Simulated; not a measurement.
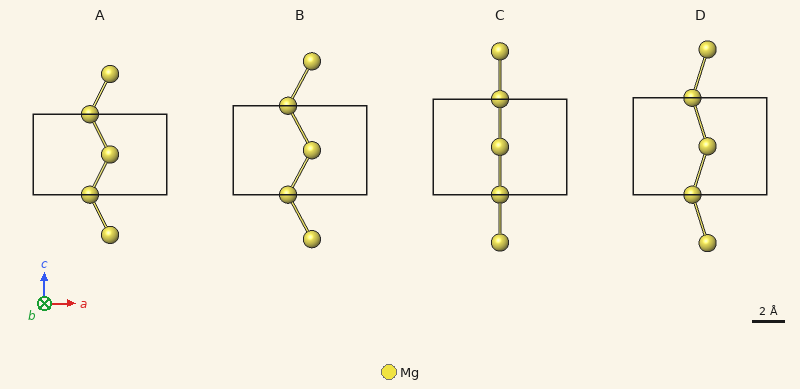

4 geometries from one relaxation of a wire of composition Mg, in shuffled order. Style: ball-and-stick. Shown: the cell of the calculation, with the vacuum cut short, along the b axis.

Case: zigzag chain of atoms.

These are results of DFT PBE, scalar-relativistic, plane waves, PAW, not measurements. Set-up: plane-wave cutoff 420 eV; k-point mesh 1 × 1 × 13; occupations gaussian; smearing width 0.05 eV; collinear spin; cell relaxed at fixed a, b, alpha, beta, gamma; force threshold 0.01 eV/Å; at most 45 steps.

Order the frames from highest to lowest energy.

Answer. A, B, D, C. They are steps 0, 4, 6, 14, at +0.211 eV per cell of the calculation, +0.101 eV per cell of the calculation, +73.7 meV per cell of the calculation relative to the last. The largest moves relative to the structure's centre, 0.65 Å, are those of Mg atoms. Along the periodic axis the drawn cell goes c 5.180 → 6.154 Å (+18.8 %). Near-neighbour distances that change, for instance: Mg–Mg 2.896 → 3.077 Å. Among the angles between lasting bonds that change: Mg–Mg–Mg 126.9° → 179.9°. Over 12 accepted moves (14 points after the start) the energy falls by 0.211 eV per cell of the calculation. The largest force component goes from 0.3 to 0.0007 eV/Å. At 2 points the geometry stayed and the basis and grid were re-selected for the new cell (energy shift of 4.2 meV per cell of the calculation at most each time). The program noted that the starting moments weren't kept.

Limits of the set-up: the k-point mesh may be coarse for a cell with partly filled bands.

Time and hardware: the PBE cell relaxation behind this (2 atoms in its input) took 2.6 min (wall time) on 2 threads of Intel Xeon Platinum 8259CL (Skylake/Cascade Lake), with a peak memory of 0.75 GiB. Command: `dft run input.yaml --threads 2 --pin off --max-ram 5120MiB --backend cpu --events-out ev --progress --plain --runs-dir out`. The host was shared with other jobs. The program was a development build.
